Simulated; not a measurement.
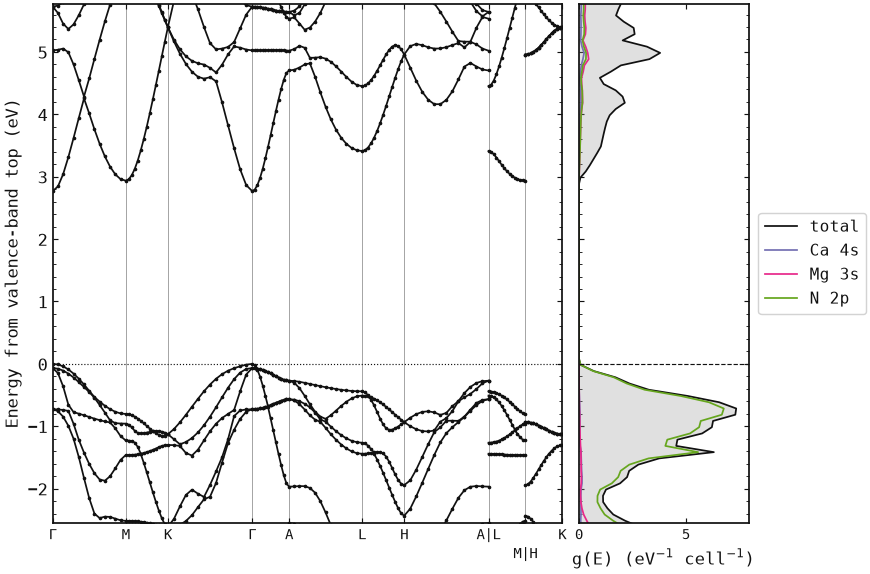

Band structure and density of states. Energies are counted from the top of the valence band. The partial curves are projected on Löwdin-orthogonalised atomic shells; they sum to less than the total at higher energies, where shells without a projector contribute.

**What lattice type does the k path imply?**

A hexagonal (primitive) lattice: the path Γ–M–K–Γ–A–L–H–A|L–M|H–K runs through the special points of its Brillouin zone.

System: CaMg₂N₂, space group P-3m1 (No. 164), 5 atoms in the cell.

```xyz
5
Lattice="3.5302 0.0000 0.0000 -1.7651 3.0572 0.0000 0.0000 0.0000 6.0547" Properties=species:S:1:pos:R:3 pbc="T T T"
Ca    0.0000    0.0000    3.0274
Mg    0.0000    2.0381    5.2060
Mg    1.7651    1.0191    0.8487
N     0.0000    2.0381    1.4107
N     1.7651    1.0191    4.6440
```

DFT r2SCAN, scalar-relativistic, plane waves, PAW, no spin polarisation, 9×9×4 k mesh, 500 eV cutoff, Gaussian smearing of 0.02 eV.

**What does the band structure say about the gap?**

The material is gapped. The gap along this path is 2.77 eV and direct: both edges lie at Γ.

**How much do the top valence band and the lowest conduction band disperse along the path?**

The top valence band spans 1.1 eV and the lowest conduction band 2.6 eV.

**Which states form the top of the valence band?**

By projected weight, the top eV of the valence band is N 2p almost alone.

Timing: the r2SCAN single point behind this (5 atoms in its input) took 1.7 min of wall time on one thread of Arm Neoverse N1. The command was `dft run input.yaml --threads 1 --pin off --max-ram 2560MiB --backend cpu --events-out ev --progress --plain --runs-dir out`. The host was shared with other jobs. The program was a development build.
